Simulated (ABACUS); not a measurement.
Run report: BN, geometry relaxation (part 2 of 2)

The same run, continued: BN (2 atoms in the cell); Kohn-Sham DFT of a periodic cell, PBE, GBRV ultrasoft 1.5 PBE, no spin polarisation (ABACUS 3.10.1); cutoff 544.23 eV, 10×10×10 k-mesh, fermi-dirac of 0.05 eV. The structure derives from a Materials Project entry.

Geometry of the input (Å; fractional positions):
```
0.0000  1.8130  1.8130
1.8130  0.0000  1.8130
1.8130  1.8130  0.0000
N  0.2500  0.2500  0.2500
B  0.0000  0.0000  0.0000
```

**What the program printed, continued**
```
 PW ALGORITHM --------------- ION=   1  ELEC=   7--------------------------------

 Density error is 5.93157224033e-10
                          Error Threshold = 2.20167637349e-10
----------------------------------------------------------
     Energy           Rydberg                 eV
----------------------------------------------------------
 E_KohnSham     -26.7102565390       -363.4116839728
 E_KS(sigma->0) -26.7102565390       -363.4116839728
 E_Harris       -26.7102189632       -363.4111727277
 E_band         1.8764447843         25.5303410491
 E_one_elec     4.4652493463         60.7528341000
 E_Hartree      3.6254090191         49.3262202407
 E_xc           -8.5400521025        -116.1933698109
 E_Ewald        -26.2608628019       -357.2973685026
 E_entropy(-TS) -0.0000000000        -0.0000000000
 E_descf        0.0000000000         0.0000000000
 E_exx          0.0000000000         0.0000000000
 E_Fermi        0.8997279648         12.2414269706
----------------------------------------------------------

 charge density convergence is achieved
 final etot is -363.41168397 eV
 EFERMI = 12.241426971 eV

 STATE ENERGY(eV) AND OCCUPATIONS    NSPIN == 1
[... levels at 12 further k points ...]

------------------------------------------------------------------------------------------
 TOTAL-FORCE (eV/Angstrom)
------------------------------------------------------------------------------------------
                        N1         0.0000000000         0.0000000000         0.0000000000
                        B1         0.0000000000         0.0000000000         0.0000000000
------------------------------------------------------------------------------------------

----------------------------------------------------------------
 TOTAL-STRESS (KBAR)
----------------------------------------------------------------
        -5.3742717509        -0.0000000000        -0.0000000000
         0.0000000000        -5.3742717509        -0.0000000000
         0.0000000000        -0.0000000000        -5.3742717509
----------------------------------------------------------------
 TOTAL-PRESSURE: -5.374272 KBAR

 Largest gradient in force is 0.000000 eV/A.
 Threshold is 0.020000 eV/A.

 Largest gradient in stress is 5.374272 kbar.
 Threshold is 0.200000 kbar.

 Relaxation is not converged yet!
DIRECT COORDINATES
    atom                   x                   y                   z     mag                  vx                  vy                  vz
taud_N1            0.2500000000        0.2500000000        0.2500000000  0.0000        0.0000000000        0.0000000000        0.0000000000
taud_B1            0.0000000000        0.0000000000        0.0000000000  0.0000        0.0000000000        0.0000000000        0.0000000000

                          Volume (Bohr^3) = 80.189568
                             Volume (A^3) = 11.882854

 Lattice vectors: (Cartesian coordinate: in unit of a_0)
            +0.000000           +1.811189           +1.811189
            +1.811189           -0.000000           +1.811189
            +1.811189           +1.811189           +0.000000
 Reciprocal vectors: (Cartesian coordinate: in unit of 2 pi/a_0)
            -0.276062           +0.276062           +0.276062
            +0.276062           -0.276062           +0.276062
            +0.276062           +0.276062           -0.276062

 -------------------------------------------
 STEP OF RELAXATION : 2
 -------------------------------------------

[... set-up of the moved cell ...]

 PW ALGORITHM --------------- ION=   2  ELEC=   1--------------------------------
 Notice: Threshold on eigenvalues was too large.
 hsover_error=0.080000 > DRHO=0.000001
 Origin diag ethr = 0.010000
 New diag ethr = 0.000000

 Density error is 0.000000847794
                          Error Threshold = 0.000000016715
----------------------------------------------------------
     Energy           Rydberg                 eV
----------------------------------------------------------
 E_KohnSham     -26.7102561635       -363.4116788636
 E_Harris       -26.7085406919       -363.3883386743
 E_Fermi        0.9038002509         12.2968332656
----------------------------------------------------------

[... 2 further cycles ...]
 PW ALGORITHM --------------- ION=   2  ELEC=   4--------------------------------

 Density error is 0.000000000137
                          Error Threshold = 0.000000000205
----------------------------------------------------------
     Energy           Rydberg                 eV
----------------------------------------------------------
 E_KohnSham     -26.7102562332       -363.4116798119
 E_KS(sigma->0) -26.7102562332       -363.4116798119
 E_Harris       -26.7102551043       -363.4116644515
 E_band         1.8957104593         25.7924640041
 E_one_elec     4.5017104811         61.2489132898
 E_Hartree      3.6197121700         49.2487106320
 E_xc           -8.5445426778        -116.2544672225
 E_Ewald        -26.2871362066       -357.6548365113
 E_entropy(-TS) -0.0000000000        -0.0000000000
 E_descf        0.0000000000         0.0000000000
 E_exx          0.0000000000         0.0000000000
 E_Fermi        0.9040423126         12.3001266846
----------------------------------------------------------

 charge density convergence is achieved
 final etot is -363.41167981192 eV
 EFERMI = 12.30012668457 eV

 STATE ENERGY(eV) AND OCCUPATIONS    NSPIN == 1
[... levels at 12 further k points ...]

------------------------------------------------------------------------------------------
 TOTAL-FORCE (eV/Angstrom)
------------------------------------------------------------------------------------------
                        N1         0.0000000000         0.0000000000         0.0000000000
                        B1         0.0000000000         0.0000000000         0.0000000000
------------------------------------------------------------------------------------------

----------------------------------------------------------------
 TOTAL-STRESS (KBAR)
----------------------------------------------------------------
         5.8012573173         0.0000000000         0.0000000000
         0.0000000000         5.8012573173         0.0000000000
        -0.0000000000        -0.0000000000         5.8012573173
----------------------------------------------------------------
 TOTAL-PRESSURE: 5.801257 KBAR

 Largest gradient in force is 0.000000 eV/A.
 Threshold is 0.020000 eV/A.

 Largest gradient in stress is 5.801257 kbar.
 Threshold is 0.200000 kbar.

 Relaxation is not converged yet!
DIRECT COORDINATES
    atom                   x                   y                   z     mag                  vx                  vy                  vz
taud_N1            0.2500000000        0.2500000000        0.2500000000  0.0000        0.0000000000        0.0000000000        0.0000000000
taud_B1            0.0000000000        0.0000000000        0.0000000000  0.0000        0.0000000000        0.0000000000        0.0000000000

                          Volume (Bohr^3) = 80.314392
                             Volume (A^3) = 11.901351

 Lattice vectors: (Cartesian coordinate: in unit of a_0)
            +0.000000           +1.812128           +1.812128
            +1.812128           -0.000000           +1.812128
            +1.812128           +1.812128           +0.000000
 Reciprocal vectors: (Cartesian coordinate: in unit of 2 pi/a_0)
            -0.275919           +0.275919           +0.275919
            +0.275919           -0.275919           +0.275919
            +0.275919           +0.275919           -0.275919

 -------------------------------------------
 STEP OF RELAXATION : 3
 -------------------------------------------

[... set-up of the moved cell ...]

 PW ALGORITHM --------------- ION=   3  ELEC=   1--------------------------------
 Notice: Threshold on eigenvalues was too large.
 hsover_error=0.080000 > DRHO=0.000002
 Origin diag ethr = 0.010000
 New diag ethr = 0.000000

 Density error is 0.000002001154
                          Error Threshold = 0.000000028027
----------------------------------------------------------
     Energy           Rydberg                 eV
----------------------------------------------------------
 E_KohnSham     -26.7102584923       -363.4117105479
 E_Harris       -26.7129287335       -363.4480410434
 E_Fermi        0.9021731685         12.2746956746
----------------------------------------------------------

[... 2 further cycles ...]
 PW ALGORITHM --------------- ION=   3  ELEC=   4--------------------------------

 Density error is 0.000000000342
                          Error Threshold = 0.000000000498
----------------------------------------------------------
     Energy           Rydberg                 eV
----------------------------------------------------------
 E_KohnSham     -26.7102586867       -363.4117131933
 E_KS(sigma->0) -26.7102586867       -363.4117131933
 E_Harris       -26.7102618481       -363.4117562066
 E_band         1.8857340604         25.6567281344
 E_one_elec     4.4828082238         60.9917348856
 E_Hartree      3.6226567054         49.2887730919
 E_xc           -8.5422129105        -116.2227691122
 E_Ewald        -26.2735107055       -357.4694520586
 E_entropy(-TS) -0.0000000000        -0.0000000000
 E_descf        0.0000000000         0.0000000000
 E_exx          0.0000000000         0.0000000000
 E_Fermi        0.9018053889         12.2696917755
----------------------------------------------------------

 charge density convergence is achieved
 final etot is -363.41171319331 eV
 EFERMI = 12.26969177555 eV

 STATE ENERGY(eV) AND OCCUPATIONS    NSPIN == 1
 1/12 kpoint (Cartesian) = 0.00000 0.00000 0.00000 (331 pws)
       1      -9.089667       0.002000
       2      11.040191       0.002000
       3      11.040191       0.002000
       4      11.040191       0.002000
       5      19.826862       0.000000
       6      19.826862       0.000000
       7      19.826862       0.000000
       8      21.304751       0.000000

 2/12 kpoint (Cartesian) = 0.02759 0.02759 0.02759 (335 pws)
       1      -8.848330       0.016000
       2       9.777835       0.016000
       3      10.787953       0.016000
       4      10.787953       0.016000
       5      20.091600       0.000000
       6      20.208249       0.000000
       7      20.208249       0.000000
       8      22.099301       0.000000

 3/12 kpoint (Cartesian) = 0.05518 0.05518 0.05518 (341 pws)
       1      -8.137955       0.016000
       2       7.078743       0.016000
       3      10.220836       0.016000
       4      10.220836       0.016000
       5      20.453303       0.000000
       6      20.999081       0.000000
       7      20.999081       0.000000
       8      23.761544       0.000000

 4/12 kpoint (Cartesian) = 0.08278 0.08278 0.08278 (344 pws)
       1      -7.015963       0.016000
       2       4.140378       0.016000
       3       9.646364       0.016000
       4       9.646364       0.016000
       5      20.788433       0.000000
       6      21.566084       0.000000
       7      21.566084       0.000000
       8      25.165014       0.000000

 5/12 kpoint (Cartesian) = 0.11037 0.11037 0.11037 (353 pws)
       1      -5.682031       0.016000
       2       1.608343       0.016000
       3       9.250663       0.016000
       4       9.250663       0.016000
       5      21.028174       0.000000
       6      21.715709       0.000000
       7      21.715709       0.000000
       8      25.977183       0.000000

 6/12 kpoint (Cartesian) = 0.13796 0.13796 0.13796 (344 pws)
       1      -4.908316       0.008000
       2       0.420578       0.008000
       3       9.112042       0.008000
       4       9.112042       0.008000
       5      21.113251       0.000000
       6      21.711662       0.000000
       7      21.711662       0.000000
       8      26.234597       0.000000

[... levels at 6 further k points ...]

------------------------------------------------------------------------------------------
 TOTAL-FORCE (eV/Angstrom)
------------------------------------------------------------------------------------------
                        N1         0.0000000000         0.0000000000         0.0000000000
                        B1         0.0000000000         0.0000000000         0.0000000000
------------------------------------------------------------------------------------------

----------------------------------------------------------------
 TOTAL-STRESS (KBAR)
----------------------------------------------------------------
        -0.0067699084        -0.0000000000        -0.0000000000
         0.0000000000        -0.0067699084         0.0000000000
         0.0000000000         0.0000000000        -0.0067699084
----------------------------------------------------------------
 TOTAL-PRESSURE: -0.006770 KBAR

 Largest gradient in force is 0.000000 eV/A.
 Threshold is 0.020000 eV/A.

 Largest gradient in stress is 0.006770 kbar.
 Threshold is 0.200000 kbar.

 Relaxation is converged!

 --------------------------------------------
 !FINAL_ETOT_IS -363.4117131933085147 eV
 --------------------------------------------
```

**Standard output**
```
ABACUS v3.10.1

               Atomic-orbital Based Ab-initio Computation at UStc

 UNIFORM GRID DIM        : 20 * 20 * 20
 UNIFORM GRID DIM(BIG)   : 27 * 27 * 27
 UNIFORM GRID DIM(DENSE) : 27 * 27 * 27
 ---------------------------------------------------------
 Cell relaxation calculations
 ---------------------------------------------------------
 SPIN    KPOINTS         PROCESSORS  THREADS
 1       47              4           4
 ---------------------------------------------------------
 Use plane wave basis
 ---------------------------------------------------------
 ELEMENT NATOM       XC
 N       1
 B       1
 ---------------------------------------------------------
 Initial plane wave basis and FFT box
 ---------------------------------------------------------
 -------------------------------------------
 STEP OF RELAXATION : 1
 -------------------------------------------
 START CHARGE      : atomic
 ITER       ETOT/eV          EDIFF/eV         DRHO
 DA1     -3.62615777e+02   0.00000000e+00   2.1554e-01
 DA2     -3.63239130e+02  -6.23352353e-01   6.0226e-02
 DA3     -3.63408793e+02  -1.69663524e-01   1.9019e-03
 DA4     -3.63411564e+02  -2.77076842e-03   2.7861e-05
 DA5     -3.63411681e+02  -1.16848389e-04   9.7478e-07
 DA6     -3.63411684e+02  -2.94638780e-06   1.7613e-08
 DA7     -3.63411684e+02  -7.19968306e-08   5.9316e-10
----------------------------------------------------------------
 TOTAL-STRESS (KBAR)
----------------------------------------------------------------
        -5.3742717509        -0.0000000000        -0.0000000000
         0.0000000000        -5.3742717509        -0.0000000000
         0.0000000000        -0.0000000000        -5.3742717509
----------------------------------------------------------------
 TOTAL-PRESSURE: -5.374272 KBAR

 ETOT DIFF (eV)       : 0.000000
 LARGEST GRAD (eV/A)  : 0.000000
 -------------------------------------------
 STEP OF RELAXATION : 2
 -------------------------------------------
 ITER       ETOT/eV          EDIFF/eV         DRHO
 DA1     -3.63411679e+02   0.00000000e+00   8.4779e-07
 DA2     -3.63411680e+02  -7.04475379e-07   8.3462e-08
 DA3     -3.63411680e+02  -2.00152293e-07   1.6398e-08
 DA4     -3.63411680e+02  -4.36629954e-08   1.3652e-10
----------------------------------------------------------------
 TOTAL-STRESS (KBAR)
----------------------------------------------------------------
         5.8012573173         0.0000000000         0.0000000000
         0.0000000000         5.8012573173         0.0000000000
        -0.0000000000        -0.0000000000         5.8012573173
----------------------------------------------------------------
 TOTAL-PRESSURE: 5.801257 KBAR

 ETOT DIFF (eV)       : 0.000004
 LARGEST GRAD (eV/A)  : 0.000000
 -------------------------------------------
 STEP OF RELAXATION : 3
 -------------------------------------------
 ITER       ETOT/eV          EDIFF/eV         DRHO
 DA1     -3.63411711e+02   0.00000000e+00   2.0012e-06
 DA2     -3.63411713e+02  -1.99080354e-06   2.0267e-07
 DA3     -3.63411713e+02  -5.47917491e-07   3.9819e-08
 DA4     -3.63411713e+02  -1.06666458e-07   3.4241e-10
----------------------------------------------------------------
 TOTAL-STRESS (KBAR)
----------------------------------------------------------------
        -0.0067699084        -0.0000000000        -0.0000000000
         0.0000000000        -0.0067699084         0.0000000000
         0.0000000000         0.0000000000        -0.0067699084
----------------------------------------------------------------
 TOTAL-PRESSURE: -0.006770 KBAR

 ETOT DIFF (eV)       : -0.000033
 LARGEST GRAD (eV/A)  : 0.000000
```

**Trajectory as extended XYZ (Å, eV, eV/Å), 3 frames, from step=0 to step=2**
```
2
Lattice="0.0000 1.8130 1.8130 1.8130 0.0000 1.8130 1.8130 1.8130 0.0000" Properties=species:S:1:pos:R:3:forces:R:3 step=0 energy=-363.41168 pressure_GPa=-0.54
N     0.9065    0.9065    0.9065    0.0000   0.0000   0.0000
B     0.0000    0.0000    0.0000    0.0000   0.0000   0.0000
2
Lattice="0.0000 1.8112 1.8112 1.8112 -0.0000 1.8112 1.8112 1.8112 0.0000" Properties=species:S:1:pos:R:3:forces:R:3 step=1 energy=-363.41168 pressure_GPa=0.58
N     0.9056    0.9056    0.9056    0.0000   0.0000   0.0000
B     0.0000    0.0000    0.0000    0.0000   0.0000   0.0000
2
Lattice="0.0000 1.8121 1.8121 1.8121 -0.0000 1.8121 1.8121 1.8121 0.0000" Properties=species:S:1:pos:R:3:forces:R:3 step=2 energy=-363.41171 pressure_GPa=-0.00
N     0.9061    0.9061    0.9061    0.0000   0.0000   0.0000
B     0.0000    0.0000    0.0000    0.0000   0.0000   0.0000
```

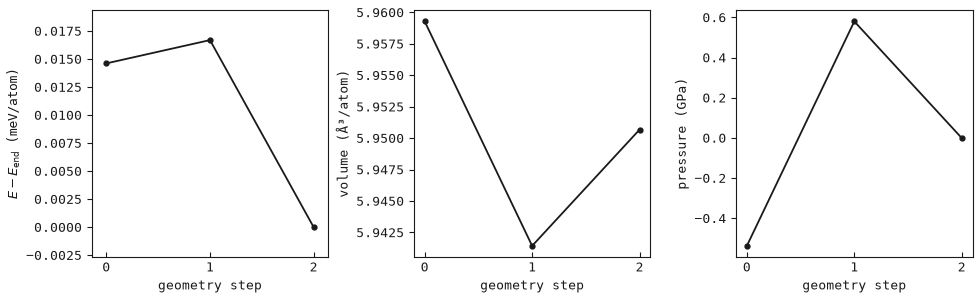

Fig. 1: Progress of the relaxation, step by step (steps are counted from 0). No atom moves by more than 0.005 Å relative to the cell. Cell: a = b = c 3.626 → 3.624 Å (0.0 %). Volume −0.1 %. The space group stays F-43m (No. 216). Over 2 geometry steps the energy falls by next to nothing (0.0 meV per atom). All forces vanish by symmetry, so only the cell relaxes. Pressure: −0.54 GPa at the start and 0.00 GPa at the end.

**Summary**

```csv
quantity,value
outcome,converged
space group (tolerance 0.01 Å),F-43m (216)
electrons treated,8
free energy,−363.4117 eV
Fermi energy,12.270 eV
gap on the k-point mesh,4.47 eV
pressure,0.00 GPa
final volume,11.90 Å³
largest force (length of the vector) at the end,under 0.001 eV/Å
final cell,"a = 2.563 Å, b = 2.563 Å, c = 2.563 Å, α = 60.00°, β = 60.00°, γ = 60.00°"
hardware,"4 threads of Intel Xeon (Granite Rapids), 16 GiB of memory available, shared host"
```
